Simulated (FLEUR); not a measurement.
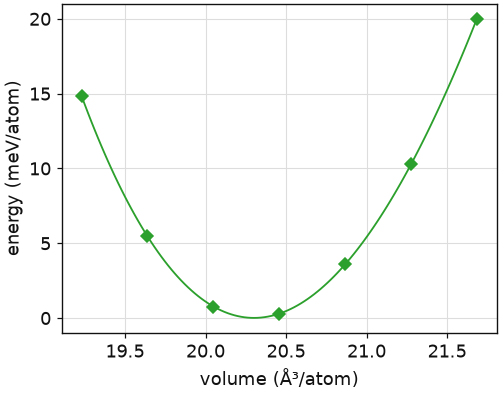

The plot gives the computed energy against volume.

How it was computed, with FLEUR MaX-R8.1 (later development tree): all-electron LAPW DFT, no spin polarisation; energies at scaled volumes of the given cell, shape and fractions fixed, counted from the fit's minimum, third-order Birch-Murnaghan fit. Level: PBEsol.

### For which of these solids was it computed?
A. Pt, Fm-3m (No. 225)
B. KTaO₃, Pm-3m (No. 221)
C. P, Cmce (No. 64)

C, P: energy from 0.29 meV/atom to 20.01 meV/atom, V0 20.3 Å³/atom, B0 76.4 GPa. The others give: Pt, energy from 0.04 meV/atom to 51.75 meV/atom, V0 15.05 Å³/atom, B0 287 GPa; KTaO₃, energy from 0.00 meV/atom to 29.81 meV/atom, V0 12.66 Å³/atom, B0 201 GPa.

For P, limits of the calculation: the atomic fractions, and in a volume scan the shape, are frozen while scaling, which makes layered, chain and framework solids too stiff.

For Pt, limits of the calculation: spin-orbit coupling left out, heavy elements.
